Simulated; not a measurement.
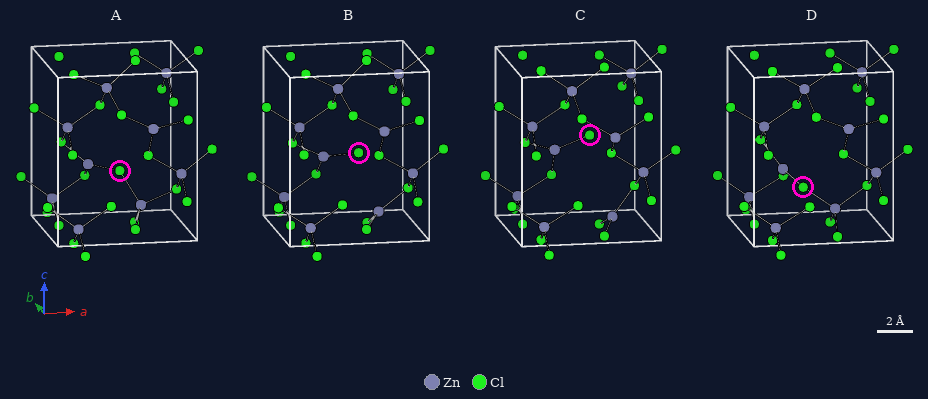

4 geometries from a converged minimum-energy path of a defect cell of composition Zn8Cl15 (cell charge +1) with a Cl vacancy (23 atoms in the cell), shuffled. The picture is a ball-and-stick view of the simulation cell (origin moved), seen slightly off an axis. The moving atom is ringed, with any periodic copies. Bonds to atoms that aren't drawn are left out.

The calculation used DFT PBE, scalar-relativistic, plane waves, PAW. Settings: plane-wave cutoff 420 eV; k-point mesh 2 × 2 × 2; Gaussian smearing 0.05 eV; 5 movable images; climbing image from the first iteration; force threshold 0.05 eV/Å; iteration limit 60.

Question: One of them is the converged climbing image. Which?

Answer: B. In order along the path, whose images run from 0 to 6: D (image 0, 0.00 eV), A (image 2, +0.13 eV), B (image 4, +0.56 eV), C (image 6, 0.00 eV). It is a vacancy jump: a nearby atom moves into the empty site and leaves its own site empty. A Cl atom travels furthest, 3.76 Å from end to end, along [2 3 3], on a path that bends up to 0.58 Å away from the straight line. At the highest image its nearest neighbour (Zn) is 2.14 Å away, against 2.20 Å at the start, and the surrounding atoms stand up to 0.55 Å off the mean of their end positions.

Limits of the set-up: the periodic images lie only 8.3 Å apart, so the values are limited by the cell's size; the cell is charged, on a uniform background, and energies carry no finite-size correction.

The PBE path search behind this (23 atoms in its input) took 7 min of wall time on 4 threads of Intel Xeon Platinum 8259CL (Skylake/Cascade Lake), with a peak memory of 3.6 GiB. The command was `dft run input.yaml --threads 4 --pin off --max-ram 9216MiB --backend cpu --events-out ev --progress --plain --runs-dir out`. The host was shared, and the program was a development build.
